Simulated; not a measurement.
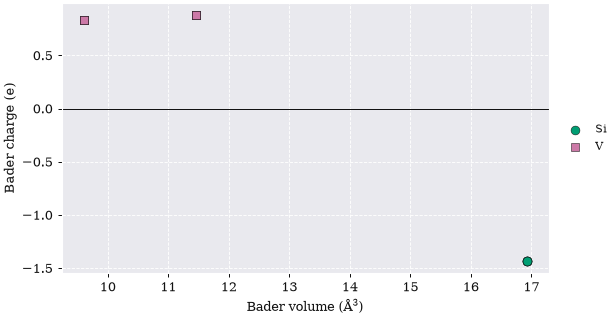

Bader charges of the atoms (positive: electrons lost), against the volumes of their basins.

Calculation on V5Si3, space group P6_3/mcm, 16 atoms in the cell, a database entry, rescaled; a = 7.08 Å, b = 7.08 Å, c = 4.81 Å, α = 90.00°, β = 90.00°, γ = 60.00°.

Method: DFT with r2SCAN, PAW plane waves, Ueff = 3.18 eV on V d, no spin polarisation, 6×6×7 k mesh, 500 eV cutoff.

> What are the charges by element?

The Bader charges are V +0.86 e and Si −1.43 e. Electrons move from V to Si, 8.6 e a cell.

> Which atoms take the most room?

Si has the largest basins, 16.9 Å³ on average, and V the smallest, 10.7 Å³.

The atoms aren't at rest in this cell (largest force 0.3 eV/Å), so the relaxed material can differ.

Time and hardware: the run behind this (16 atoms in its input) took 3.1 min on one thread (processor not recorded). The program was a development build.
